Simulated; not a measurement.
**Energy of GaN along a shift of atoms along one path**

System: GaN (Pmc2₁, 8 atoms in the cell).
Method: DFT PBE, scalar-relativistic, plane waves, PAW, PAW set soft_1, no spin polarisation.

The 9 runs differ only in the geometry, by a shift of atoms along one path in a fixed cell. The shift s is measured from run 5: N5 moves along the Cartesian direction (0.00, 0.00, −1.00), and Ga1, Ga2, Ga3, Ga4, N6, N7 and N8 with it in fixed proportion. The structure derives from an entry of the Crystallography Open Database.

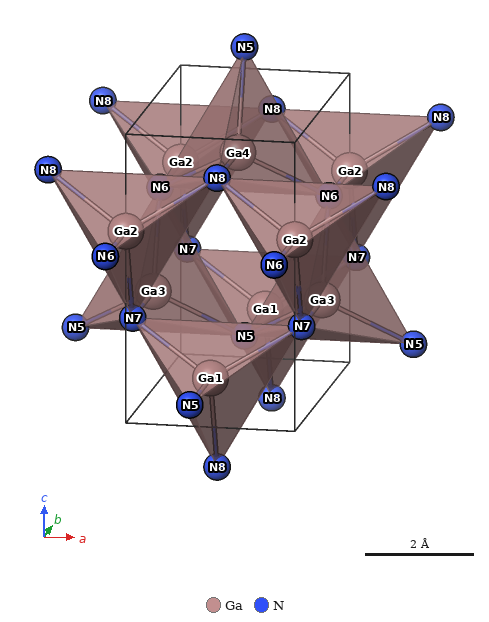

Figure 1. The structure of run 5 (polyhedral view of the cell of the calculation, seen slightly off an axis; polyhedra are completed across the faces of the cell; atoms are numbered from 1 in the order of the input).

### Input of run 5
```yaml
crystal:
  lattice:
    - [-3.2185392732, 0.0, 0.0]
    - [0.0, 0.0, -5.2433778863]
    - [1.0e-10, -5.5746735474, 0.0]
  atoms:
    - { symbol: Ga, position: [0.5, 0.0019554306, 0.1693466904] }
    - { symbol: Ga, position: [0.0, -0.000228712, 0.663986643] }
    - { symbol: Ga, position: [0.0, 0.499771288, 0.336013357] }
    - { symbol: Ga, position: [0.5, 0.5019554306, 0.8306533096] }
    - { symbol: "N", position: [0.5, 0.6236626949, 0.1671197115] }
    - { symbol: "N", position: [0.0, 0.6246105865, 0.6662136219] }
    - { symbol: "N", position: [0.0, 0.1246105865, 0.3337863781] }
    - { symbol: "N", position: [0.5, 0.1236626949, 0.8328802885] }
basis:
  ecutwfc: 520.0
kpoints:
  mp_grid: { grid: [8, 6, 6] }
hamiltonian:
  xc: pbe
  pseudopotentials: { kind: paw, paw: { folder: soft_1 } }
scf:
  occupations: { method: gaussian, width: 0.05 }
output:
  forces: true
  stress: true
  eigenvalues: true
```

Command:
```bash
dft run input.yaml --threads 4 --pin off --max-ram 8192MiB --backend cpu --events-out ev --progress --plain --runs-dir out
```

Lattice vectors (Å) and fractional positions of run 5:
```
  -3.218539    0.000000    0.000000
   0.000000    0.000000   -5.243378
   0.000000   -5.574674    0.000000
Ga  0.500000  0.001955  0.169347
Ga -0.000000 -0.000229  0.663987
Ga -0.000000  0.499771  0.336013
Ga  0.500000  0.501955  0.830653
N   0.500000  0.623663  0.167120
N   0.000000  0.624611  0.666214
N  -0.000000  0.124611  0.333786
N   0.500000  0.123663  0.832880
```

Run 6 differs from it as follows:
```diff
-    - { symbol: Ga, position: [0.5, 0.0019554306, 0.1693466904] }
-    - { symbol: Ga, position: [0.0, -0.000228712, 0.663986643] }
-    - { symbol: Ga, position: [0.0, 0.499771288, 0.336013357] }
-    - { symbol: Ga, position: [0.5, 0.5019554306, 0.8306533096] }
-    - { symbol: "N", position: [0.5, 0.6236626949, 0.1671197115] }
-    - { symbol: "N", position: [0.0, 0.6246105865, 0.6662136219] }
-    - { symbol: "N", position: [0.0, 0.1246105865, 0.3337863781] }
-    - { symbol: "N", position: [0.5, 0.1236626949, 0.8328802885] }
+    - { symbol: Ga, position: [0.5, 0.0012044759, 0.1693472453] }
+    - { symbol: Ga, position: [0.0, -0.0009796668, 0.6639871979] }
+    - { symbol: Ga, position: [0.0, 0.4990203332, 0.3360128021] }
+    - { symbol: Ga, position: [0.5, 0.5012044759, 0.8306527547] }
+    - { symbol: "N", position: [0.5, 0.6274007414, 0.1671232284] }
+    - { symbol: "N", position: [0.0, 0.628348633, 0.6662171389] }
+    - { symbol: "N", position: [0.0, 0.128348633, 0.3337828611] }
+    - { symbol: "N", position: [0.5, 0.1274007414, 0.8328767716] }
```

### Results, with one run withheld

| run | shift s of N5 (Å) | free energy per atom, from the lowest run given (meV) | pressure (GPa) | gap on the mesh (eV) | force along the path (eV/Å) |
| --- | --- | --- | --- | --- | --- |
| 1 | −0.0784 | 20.18 | 0.81 | 1.60 | 3.756 |
| 2 | −0.0588 | 11.86 | 0.51 | 1.63 | 3.015 |
| 3 | −0.0392 | 5.51 | 0.27 | 1.66 | 2.148 |
| 4 | −0.0196 | 1.44 | 0.11 | 1.70 | 1.149 |
| 5 | 0.0000 | 0.00 | 0.04 | 1.71 | 0.006 |
| 6 | 0.0196 | ? | ? | ? | ? |
| 7 | 0.0392 | 6.45 | 0.19 | 1.65 | −2.749 |
| 8 | 0.0588 | 15.16 | 0.45 | 1.62 | −4.387 |
| 9 | 0.0784 | 28.11 | 0.84 | 1.59 | −6.217 |

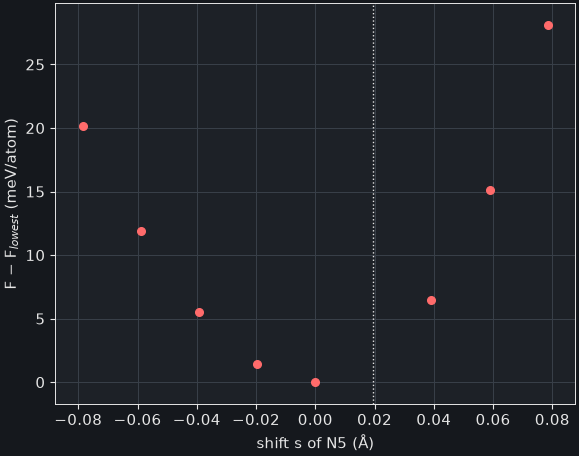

Figure 2. Free energy per atom of the runs given; the dotted line marks run 6.

Estimate the energy of run 6 from the others.

A cubic polynomial in the coordinate, fitted to the 8 runs given, misses them by at most 0.04 meV per atom. With x = s + 0.0024, it reads F = −0.018576 − 19.716 x + 3870.7 x² + 8391.8 x³ (meV per atom). At run 6 it gives 1.51 meV per atom, and the run itself gives 1.54. The slope of the fit gives a force −dF/ds of −1.302 eV/Å along the path (summed over the atoms that move), and the printed forces give −1.289 eV/Å. The fit has its minimum at s = 0.0001 Å. The gap on the mesh lies between 1.59 eV (run 9) and 1.71 eV (run 5); run 6 has 1.68 eV. These are gaps of this functional on this mesh, which can miss the band edges; they aren't the measured gap.

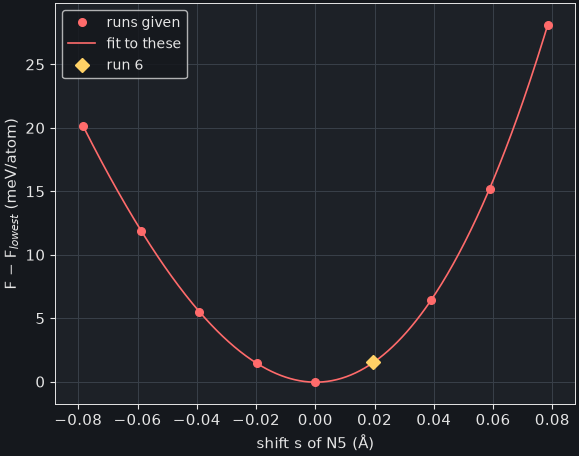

Figure 3. The fit and the withheld run.

### Output, shortened to warnings, some set-up lines, iterations and results (run 6)
```
Basis set: ecut = 520 eV, 2521 PW (Γ), exchange–correlation on 48×80×90 points (8 copies of the dense FFT grid, shifted against one another)
Symmetry: 4 space group operations
k-points: 80 of 288 (time reversal used)
Initial density: superposition of atomic densities (chi_scale 0.1, normalization cell, long waves kept (reshape's long-wave potential 0.01 eV rms))
[...]
SCF iter   1: F=—  HF=-16674.296788 eV  |F-HF|=—  |Δ(HF+E_count)|=         —  Δρ=1.09e-1  dr2=9.73e0  ethr=3.10e-3  ⟨swp⟩=5.2  Hψ=11992  notcnv=0  defer=1
SCF iter   2: F=—  HF=-16671.884055 eV  |F-HF|=—  |Δ(HF+E_count)|=    2.41e0  Δρ=4.63e-2  dr2=1.06e0  ethr=3.10e-3  ⟨swp⟩=2.6  Hψ=7509  notcnv=0  defer=279
SCF iter   3: F=—  HF=-16671.712990 eV  |F-HF|=—  |Δ(HF+E_count)|=   1.71e-1  Δρ=1.79e-2  dr2=2.22e-1  ethr=1.47e-3  ⟨swp⟩=2.0  Hψ=3602  notcnv=0  defer=279
SCF iter   4: F=—  HF=-16671.685653 eV  |F-HF|=—  |Δ(HF+E_count)|=   2.73e-2  Δρ=3.19e-3  dr2=1.21e-2  ethr=3.08e-4  ⟨swp⟩=3.0  Hψ=6482  notcnv=0  defer=279
SCF iter   5: F=—  HF=-16671.683007 eV  |F-HF|=—  |Δ(HF+E_count)|=   2.65e-3  Δρ=2.80e-3  dr2=4.57e-3  ethr=1.68e-5  ⟨swp⟩=2.0  Hψ=6460  notcnv=0  defer=199
SCF iter   6: F=—  HF=-16671.686070 eV  |F-HF|=—  |Δ(HF+E_count)|=   3.06e-3  Δρ=7.71e-4  dr2=4.39e-4  ethr=6.35e-6  ⟨swp⟩=2.8  Hψ=6475  notcnv=0  defer=199
SCF iter   7: F=—  HF=-16671.686429 eV  |F-HF|=—  |Δ(HF+E_count)|=   3.59e-4  Δρ=1.33e-4  dr2=1.90e-5  ethr=6.10e-7  ⟨swp⟩=2.0  Hψ=5932  notcnv=0  defer=199
SCF iter   8: F=—  HF=-16671.686593 eV  |F-HF|=—  |Δ(HF+E_count)|=   1.64e-4  Δρ=6.11e-5  dr2=3.44e-6  ethr=2.63e-8  ⟨swp⟩=2.0  Hψ=6320  notcnv=0  defer=199
SCF iter   9: F=—  HF=-16671.686593 eV  |F-HF|=—  |Δ(HF+E_count)|=   6.42e-7  Δρ=1.14e-5  dr2=1.10e-7  ethr=4.78e-9  ⟨swp⟩=2.0  Hψ=6028  notcnv=0  defer=199
SCF iter  10: F=-16671.686593 eV  HF=-16671.686593 eV  |F-HF|=3.70e-9  |Δ(HF+E_count)|=   1.45e-7  Δρ=4.37e-6  dr2=1.55e-8  ethr=1.39e-10  ⟨swp⟩=10.1  Hψ=15491  notcnv=0
SCF 1 converged in 10 iterations: F = -16671.686593 eV  dr2 = 1.55e-8
SCF converged after 10 iterations
Free energy (F): -16671.686593 eV
Harris-Foulkes:  -16671.686593 eV  (|F-HF|=3.70e-9)
Internal energy: -16671.686593 eV  (E = F + TS)
E sigma→0 (E₀):  -16671.686593 eV
Fermi energy:    10.113776 eV
--- Per-component energies (eV) ---
  E_band       = -49.244726
  E_kinetic    = 958.511354
  E_local      = -5759.048455  (includes V_loc(G=0)·N_el)
  E_nonlocal   = -217.602486
  E_hartree    = 3618.606932
  E_xc         = -487.707744
  E_vxc        = -521.680499  (∫ρ·V_xc dr)
  E_paw        = -8499.378210  (= ΣΔE_a)
  E_vpaw       = -1746.638914  (= ΣTr[D̂ρ^β])
  E_aug_tail   = -0.000093  (compensation charges beyond the density's cutoff)
  E_ewald      = -6285.067891
  E_smearing   = -0.000000  (= −TS)
  E_closure    = -0.000000  (closes the sum)
  Σ components = -16671.686593   (vs F -16671.686593, Δ=0.00e0)
--- Forces (eV/Å), atoms counted from 1 ---
  atom   1  Ga    -0.00000000     0.33509718    -0.12379865
  atom   2  Ga     0.00000000    -0.34063824    -0.41302445
  atom   3  Ga    -0.00000000     0.34063824    -0.41302445
  atom   4  Ga     0.00000000    -0.33509718    -0.12379865
  atom   5  N     -0.00000000     0.00419934     0.24462566
  atom   6  N      0.00000000    -0.01327118     0.29219435
  atom   7  N     -0.00000000     0.01327118     0.29219435
  atom   8  N      0.00000000    -0.00419934     0.24462566
  max |Σ_I F_I| component: 6.17e-6 eV/Å
--- Stress (GPa, compression-positive) ---
       -0.673457       0.000000       0.000000
        0.000000      -0.676222      -0.000000
        0.000000      -0.000000       1.529234
  P = ⅓ Tr σ = 0.0599 GPa (0.599 kbar)
```

Time and hardware: 9 timed runs behind this (PBE single point; inputs of 8 atoms) took 9.3 to 12 s of wall time each (median 11 s), on 4 threads of Arm Neoverse V2 or Intel Xeon Platinum 8488C (Sapphire Rapids). The hosts were shared, so the times are rough. The program was a development build.
